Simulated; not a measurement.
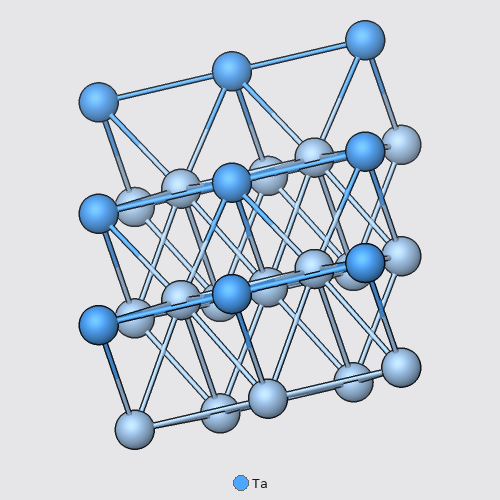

The system is Cu on a Ta(110) slab cut from the Fm-3m phase, its upper half relaxed before the scan (16 atoms of substrate and one adsorbate in a 2 × 2 cell); the picture shows it without the atoms that are moved over the map. Cu is moved over the surface cell at a fixed height above a rigid substrate; the origin of the map has the adsorbate above Ta13; the height is held at 3.10 Å. Places are given modulo a cell vector. The map is drawn in real space over the plane of the surface. The scan uses a 6 × 10 grid; 24 points were computed and 36 follow by symmetry. Places are given in fractions of the 1 × 1 surface cell. Energies are in meV, from the lowest grid point. The runs have no spin polarisation, so an open-shell adsorbate far from the surface lies too high. At a fixed height the lowest place need not be the adsorption site. Computed with DFT PBE+D3(BJ), scalar-relativistic, plane waves, PAW. Settings: cutoff 420 eV, k-mesh 5×4×1, gaussian smearing 0.1 eV, no spin polarisation.

Range: position of Cu17 along the first surface vector from 0.000 to 0.833; position of Cu17 along the second surface vector from 0.0 to 0.9.

Q: What will the energy surface look like?

A: The lowest grid point is at a bridge site between two Ta atoms, (3/6, 0/10) of the cell vectors. The highest grid point, the trough between two rows of top atoms, (0/6, 5/10) of the cell vectors, lies 419 meV above the lowest. On the interpolated surface the easiest way out of the lowest well to its copy in the next cell or period passes a barrier of about 51 meV. At the lowest point the adsorbate has 2 Ta at 3.43 Å as nearest neighbours, at the highest 2 Ta at 3.74 Å.

```
second ↓, first →  0/6  1/6  2/6  3/6  4/6  5/6
             9/10   83   71   47   36   47   71
             8/10  167  159  142  135  142  159
             7/10  280  276  268  265  268  276
             6/10  379  378  376  375  376  378
             5/10  419  419  418  418  418  419
             4/10  379  378  376  375  376  378
             3/10  280  276  268  265  268  276
             2/10  167  159  142  135  142  159
             1/10   83   71   47   36   47   71
             0/10   51   39   13    0   13   39
```

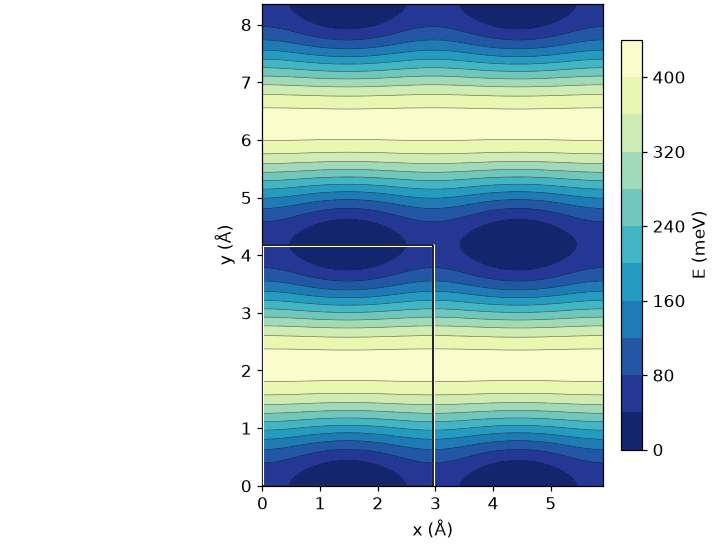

The picture shows filled contours, the outline of one cell of the 2 × 2 shown. Between grid points the surface is interpolated.

Each point was launched as `dft run input.yaml --threads 4 --pin off --max-ram 12288MiB --backend cpu --events-out ev --progress --plain --runs-dir out`. The whole map (24 points run) took 30 min on 4 threads of Intel(R) Xeon(R) 6975P-C (Granite Rapids), with other jobs on the host.

PAW datasets: the set soft_1.
